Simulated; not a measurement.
Input structure:

```cif
data_structure
_symmetry_space_group_name_H-M 'P 1'
_symmetry_Int_Tables_number 1
_cell_length_a 2.5180
_cell_length_b 2.5180
_cell_length_c 16.3092
_cell_angle_alpha 90.000
_cell_angle_beta 90.000
_cell_angle_gamma 120.000
_cell_volume 89.55
loop_
_atom_site_label
_atom_site_type_symbol
_atom_site_fract_x
_atom_site_fract_y
_atom_site_fract_z
_atom_site_occupancy
C1 C 0.00000 0.00000 0.67464 1
C2 C 0.00000 0.00000 0.16544 1
C3 C 0.00000 0.00000 0.92924 1
C4 C 0.00000 0.00000 0.42004 1
C5 C 0.00000 0.00000 0.83456 1
C6 C 0.00000 0.00000 0.32536 1
C7 C 0.00000 0.00000 0.07076 1
C8 C 0.00000 0.00000 0.57996 1
C9 C 0.66667 0.33333 0.70649 1
C10 C 0.66667 0.33333 0.19730 1
C11 C 0.33333 0.66667 0.96109 1
C12 C 0.33333 0.66667 0.45190 1
C13 C 0.66667 0.33333 0.80270 1
C14 C 0.66667 0.33333 0.29351 1
C15 C 0.33333 0.66667 0.03891 1
C16 C 0.33333 0.66667 0.54810 1
```

Question: Give a crystallographic description of this input.

Answer: The element is carbon. Space group: P-6m2 (No. 187). Lattice: primitive hexagonal. The cell holds 16 atoms. The C atoms are each bonded to four C in a distorted tetrahedral arrangement at 1.27 to 1.57 Å. The bonds build a three-dimensional framework.

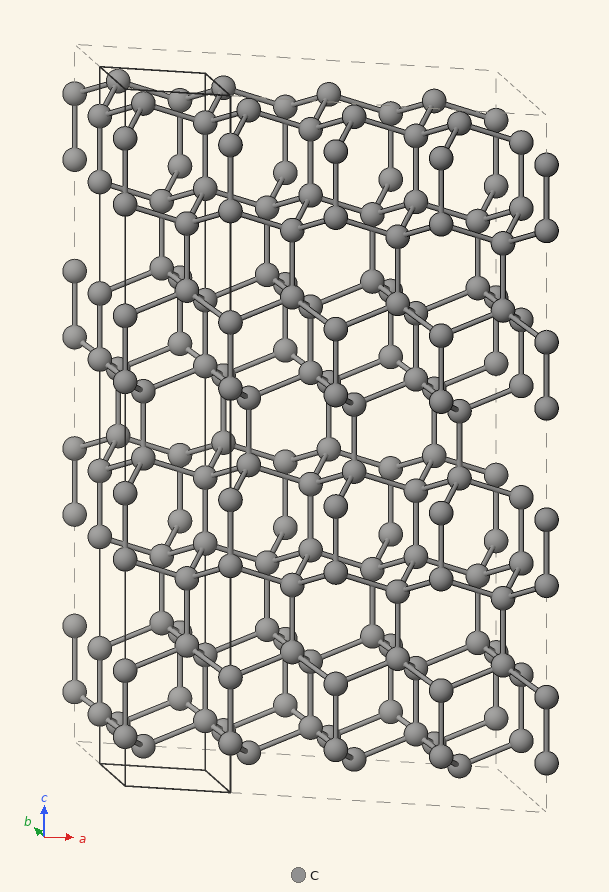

The structure above is drawn in ball-and-stick style and viewed slightly off an axis. 4×2×1 cells are drawn; the solid outline is the conventional unit cell.

The structure comes from an entry, possibly a prediction, of the Crystallography Open Database. The crystal was then opened or pressed together across a cut. A calculation with the program used it as input.

At this level of theory the run's own cell isn't at rest (compressed, at 14 GPa and forces up to 13.1 eV/Å), so its distances can differ from those at equilibrium, the more so the softer the solid.

The PBE single point behind this (16 atoms in its input) needed 3.5 s (wall time) on 2 threads of Intel Xeon Platinum 8488C (Sapphire Rapids), with a peak memory of 0.4 GiB. The command was `dft run input.yaml --threads 2 --pin off --max-ram 5120MiB --backend cpu --events-out ev --progress --plain --runs-dir out`. The host was shared with other jobs. The program was a development build.
